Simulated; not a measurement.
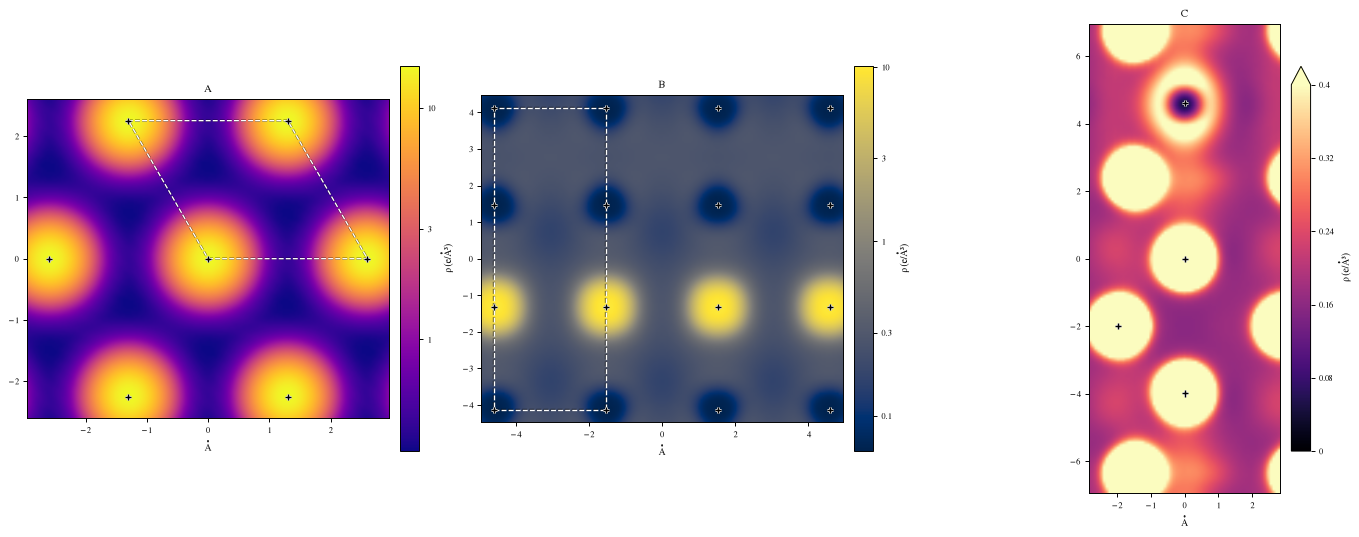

The valence electron density of 3 systems, each on a plane through atoms (crosses mark nuclei in the plane).

Computed with DFT PBEsol, scalar-relativistic, plane waves, PAW.

System 1: Al2Ru, the (100) plane of the conventional cell. Space group I4/mmm; a cell that goes back to a database of computed crystals (as listed there, or changed since), not necessarily the ambient phase; computed pressure about 12 GPa in this cell; computed without spin polarisation.

System 2: Rh, the (001) plane of the conventional cell. Space group P6₃/mmc; a cell that goes back to a database of computed crystals (as listed there, or changed since), not necessarily the ambient phase; computed pressure about 30 GPa in this cell; computed without spin polarisation.

System 3: Ti5Si, the (010) plane of the conventional cell. Space group R32; a cell that goes back to a database of computed crystals (as listed there, or changed since), not necessarily the ambient phase; computed without spin polarisation.

> Which map belongs to which system?

Panel A is system 2, Rh: the plane holds Rh. Rh–Rh (2.60 Å): the density is about 0.43 e/Å³ at the midpoint. Panel B is system 1, Al2Ru: the plane holds Al and Ru. Al–Al (2.64 Å): ρ at the midpoint is about 0.25 e/Å³. Panel C is system 3, Ti5Si: the plane holds Ti and Si. Ti–Ti (2.80 Å): ρ is about 0.19 e/Å³ halfway.

Cost: of two of the runs behind this (inputs of 3 to 4 atoms), the shorter needed 1.8 min of wall time and the longer 2.5 min, on one thread of AMD EPYC (Zen 3). Launch command: `dft run input.yaml --threads 1 --pin off --max-ram 2560MiB --backend cpu --events-out ev --progress --plain --runs-dir out`. The hosts were shared, and the program was a development build.
